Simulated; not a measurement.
# Calculations on GaN and related structures

## 1. Relaxation

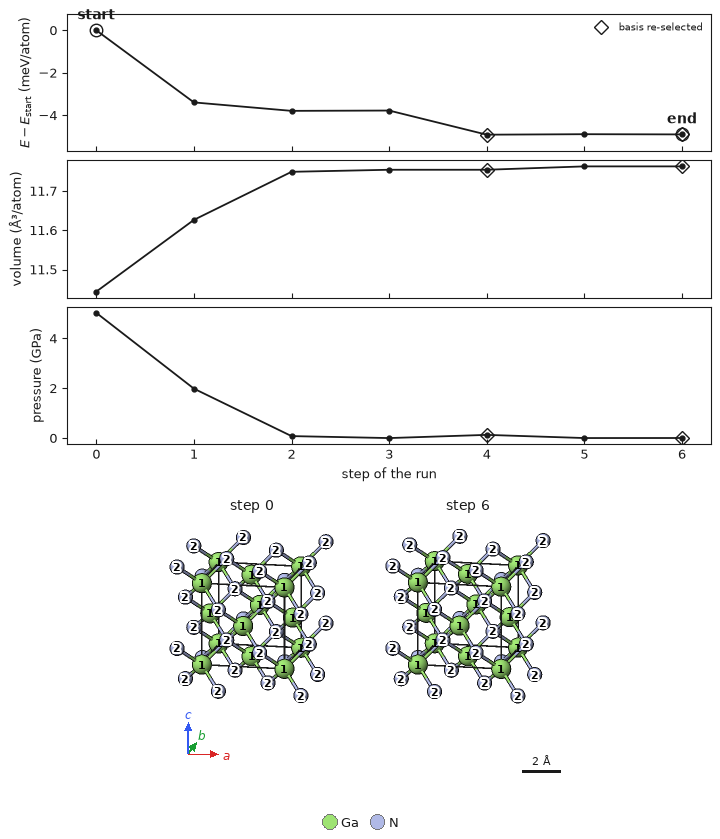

First and last geometry of a relaxation of a crystal of GaN (set up in F-43m), with the history of the run. A ball-and-stick model of the conventional cell (4 times the calculation's cell), seen slightly off an axis. Lengths and directions refer to the drawn axes.

Computed with DFT PBE, scalar-relativistic, plane waves, PAW. (plane-wave cutoff 420 eV; k-point mesh 10 × 10 × 10; occupations gaussian; smearing width 0.02 eV; no spin polarisation; cell and atoms relaxed; force threshold 0.005 eV/Å; at most 80 steps)

> What do the curves and the structures tell?

It converged. The energy falls by 4.9 meV per atom in 4 accepted moves (6 points after the start). All forces vanish by symmetry, so only the cell relaxes. The pressure goes from 5.03 to 0.00 GPa. At 2 points the geometry stayed and the basis and grid were re-selected for the new cell (energy shift of 1.1 meV per atom at most each time). No atom moves by more than 0.005 Å relative to the cell. The drawn cell changes as follows: a = b = c 4.507 → 4.548 Å (+0.9 %); the volume changes by +2.8 %. Near-neighbour distances that change, for instance: Ga1–N2 1.952 → 1.970 Å. The space group stays F-43m (No. 216).

## 2. Relaxation

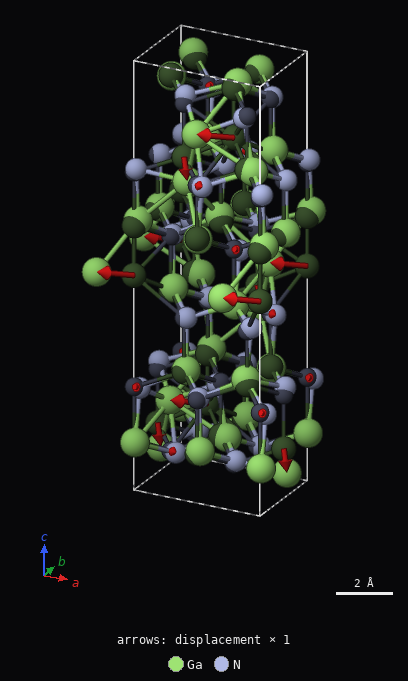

This is a relaxation of a defect cell of composition Ga9N8. The starting structure is drawn faded, the final one solid; red arrows show the displacements, at their true length.

Style: ball-and-stick. Shown: the larger cell on standard axes (3 times the calculation's cell) (origin shifted), slightly off an axis.

Case: Ga interstitial, charge +0, atoms relaxed.

These are results of DFT PBE, scalar-relativistic, plane waves, PAW, not measurements.

Input
```yaml
crystal:
  lattice:
    - [4.5484769843, 0.0, 4.5484769843]
    - [0.0, -4.5484769843, 4.5484769843]
    - [4.5484769843, -4.5484769843, 0.0]
  atoms:
    - { symbol: Ga, position: [0.0, 0.5, 0.5] }
    - { symbol: Ga, position: [0.0, 0.0, 0.5] }
    - { symbol: Ga, position: [0.5, 0.5, 0.5] }
    - { symbol: Ga, position: [0.5, 0.0, 0.5] }
    - { symbol: Ga, position: [0.0, 0.5, 1.0] }
    - { symbol: Ga, position: [0.0, 0.0, 1.0] }
    - { symbol: Ga, position: [0.5, 0.5, 1.0] }
    - { symbol: Ga, position: [0.5, 0.0, 1.0] }
    - { symbol: "N", position: [0.125, 0.625, 0.125] }
    - { symbol: "N", position: [0.125, 0.125, 0.125] }
    - { symbol: "N", position: [0.625, 0.625, 0.125] }
    - { symbol: "N", position: [0.625, 0.125, 0.125] }
    - { symbol: "N", position: [0.125, 0.625, 0.625] }
    - { symbol: "N", position: [0.125, 0.125, 0.625] }
    - { symbol: "N", position: [0.625, 0.625, 0.625] }
    - { symbol: "N", position: [0.625, 0.125, 0.625] }
    - { symbol: Ga, position: [0.3824638018, 0.84650194, 0.8843208641], spin: 1.0 }
basis:
  ecutwfc: 420
  xc_grid: 2
kpoints:
  mp_grid: { grid: [3, 3, 3], shift: [0.0, 0.0, 0.0] }
hamiltonian:
  xc: pbe
scf:
  occupations: { method: gaussian, width: 0.02 }
output:
  forces: true
  stress: false
  eigenvalues: true
  populations: true
  write_density: true
  write_potential: true
  elf: true
  volumetric_format: npy
magnetization:
  spin_polarized: true
relax:
  adjacent_minimum: "off"
  f_tol: 0.02
  max_steps: 60
```

Command:
```bash
dft run input.yaml --threads 4 --pin off --max-ram 10240MiB --backend cpu --events-out ev --progress --plain --runs-dir out
```

What did the optimiser do to the structure, and how much energy did it gain?

The energy falls by 5.878 eV per cell of the calculation in 24 accepted moves (28 points after the start). The largest force component goes from 9 to 0.0077 eV/Å. The line search rejected the trial steps at points 8, 15, 16, 26 of the run, counted from 0. The atom that moves furthest is Ga17 (1.59 Å roughly along [−2 −3 0]). Largest moves by element: Ga 1.59 Å, N 0.34 Å. The lattice vectors keep their values. Near-neighbour distances that change, for instance: N13–Ga17 3.880 → 2.038 Å, Ga8–Ga17 2.036 → 3.630 Å, N11–Ga17 2.202 → 3.667 Å, N16–Ga17 2.373 → 3.695 Å. New near contacts form, among them: N13–Ga17 (3.88 → 2.04 Å). Among the angles between lasting bonds that change: N12–Ga6–Ga17 175.9° → 96.6°, N9–Ga17–N14 90.2° → 150.8°, N12–Ga7–Ga17 179.6° → 126.7°. The program noted that the starting moments weren't kept. The run took 20 min on 4 threads of Arm Neoverse V1 (shared host), peak memory 0.87 GiB.

Limits of the set-up: the periodic images lie only 6.4 Å apart, so the values are limited by the cell's size.

## 3. Path

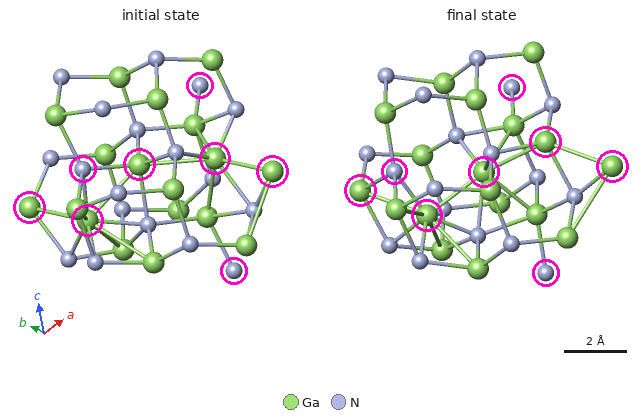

The two relaxed end points of a path for a defect cell of composition Ga9N8 (17 atoms in the cell). The picture is a ball-and-stick view of the atoms within 4.7 Å of the middle of the path, seen slightly off an axis. The atoms that move most are ringed. Bonds to atoms that aren't drawn are left out.

Method: DFT PBE, scalar-relativistic, plane waves, PAW.

Input
```yaml
crystal:
  lattice:
    - [4.5484769843, 0.0, 4.5484769843]
    - [0.0, -4.5484769843, 4.5484769843]
    - [4.5484769843, -4.5484769843, 0.0]
  atoms:
    - { symbol: Ga, position: [-0.0291595267, 0.5186129127, 0.5342232414] }
    - { symbol: Ga, position: [-0.007880232, 0.0122748369, 0.4664699508] }
    - { symbol: Ga, position: [0.4949590667, 0.497446601, 0.5071910358] }
    - { symbol: Ga, position: [0.5237205631, 0.0122404747, 0.4665191517] }
    - { symbol: Ga, position: [-0.0202611887, 0.4720541944, 1.0334307784] }
    - { symbol: Ga, position: [-0.0504338521, 0.1708472427, 0.9245509541] }
    - { symbol: Ga, position: [0.509153141, 0.4720786764, 1.0335147388] }
    - { symbol: Ga, position: [0.5074083999, -0.0121215063, 0.9918997643] }
    - { symbol: "N", position: [0.1268241133, 0.5788253045, 0.1619071698] }
    - { symbol: "N", position: [0.1446152223, 0.1045390839, 0.1134852979] }
    - { symbol: "N", position: [0.6132702228, 0.6225581927, 0.1454054293] }
    - { symbol: "N", position: [0.6318963763, 0.1045567395, 0.1135310984] }
    - { symbol: "N", position: [0.1253220401, 0.6471024523, 0.6474945733] }
    - { symbol: "N", position: [0.1519892511, 0.1296067095, 0.561019186] }
    - { symbol: "N", position: [0.5745603438, 0.6470924323, 0.6475738658] }
    - { symbol: "N", position: [0.6246779599, 0.1274418073, 0.6178089642] }
    - { symbol: Ga, position: [0.19220821, 0.7937781856, 0.8162987834] }
basis:
  ecutwfc: 420
  xc_grid: 2
kpoints:
  mp_grid: { grid: [3, 3, 3], shift: [0.0, 0.0, 0.0] }
hamiltonian:
  xc: pbe
scf:
  occupations: { method: gaussian, width: 0.02 }
output:
  forces: true
neb:
  images: 5
  f_tol: 0.05
  max_iterations: 70
  order_check: false
  final_atoms:
    - { symbol: Ga, position: [0.0186129127, 0.4763233726, 0.5342232414] }
    - { symbol: Ga, position: [-0.002553399, 0.0004032965, 0.5071910358] }
    - { symbol: Ga, position: [0.5122404747, 0.4975198104, 0.4665191517] }
    - { symbol: Ga, position: [0.5122748369, 0.0291354444, 0.4664699508] }
    - { symbol: Ga, position: [-0.0279213236, 0.4852534438, 1.0335147388] }
    - { symbol: Ga, position: [-0.0279458056, 0.0147762158, 1.0334307784] }
    - { symbol: Ga, position: [0.6708472427, 0.4550356554, 0.9245509541] }
    - { symbol: Ga, position: [0.4878784937, 0.0128133422, 0.9918997643] }
    - { symbol: "N", position: [0.0788253045, 0.6324434124, 0.1619071698] }
    - { symbol: "N", position: [0.1225581927, 0.1187661551, 0.1454054293] }
    - { symbol: "N", position: [0.6045567395, 0.6500157858, 0.1135310984] }
    - { symbol: "N", position: [0.6045390839, 0.1373603958, 0.1134852979] }
    - { symbol: "N", position: [0.1470924323, 0.6307733581, 0.6475738658] }
    - { symbol: "N", position: [0.1471024523, 0.0800809343, 0.6474945733] }
    - { symbol: "N", position: [0.6296067095, 0.6573848534, 0.561019186] }
    - { symbol: "N", position: [0.6274418073, 0.1300712687, 0.6178089642] }
    - { symbol: Ga, position: [0.2937781856, 0.697714821, 0.8162987834] }
```

Run as
```bash
dft run input.yaml --threads 4 --pin off --max-ram 10240MiB --backend cpu --events-out ev --progress --plain --runs-dir out
```

> Predict the minimum-energy path and its barrier.

The two ends have the same energy, and the highest point, image 3, lies 0.271 eV above the start. A Ga atom travels furthest, 0.90 Å from end to end, roughly along [3 0 −2], on a straight line. It doesn't move alone: Ga (0.88 Å), N (0.48 Å), N (0.48 Å), Ga (0.64 Å) move with it. The band converged in 7 iterations, with a climbing image at the top.

Energies of the converged images:

| image | path (Å) | E (eV) |
| --- | --- | --- |
| 0 | 0.00 | 0.000 |
| 1 | 0.32 | 0.051 |
| 2 | 0.63 | 0.193 |
| 3 | 0.95 | 0.271 |
| 4 | 1.27 | 0.194 |
| 5 | 1.58 | 0.052 |
| 6 | 1.90 | 0.000 |

The geometry at the top of the path:

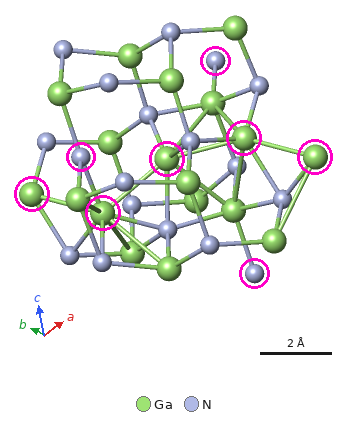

Limits of the set-up: the cell has an odd number of electrons but was run without spin polarisation; the periodic images lie only 6.4 Å apart, so the values are limited by the cell's size.

The run took 7.3 min on 4 threads of Arm Neoverse V1 (shared host), peak memory 1.6 GiB.
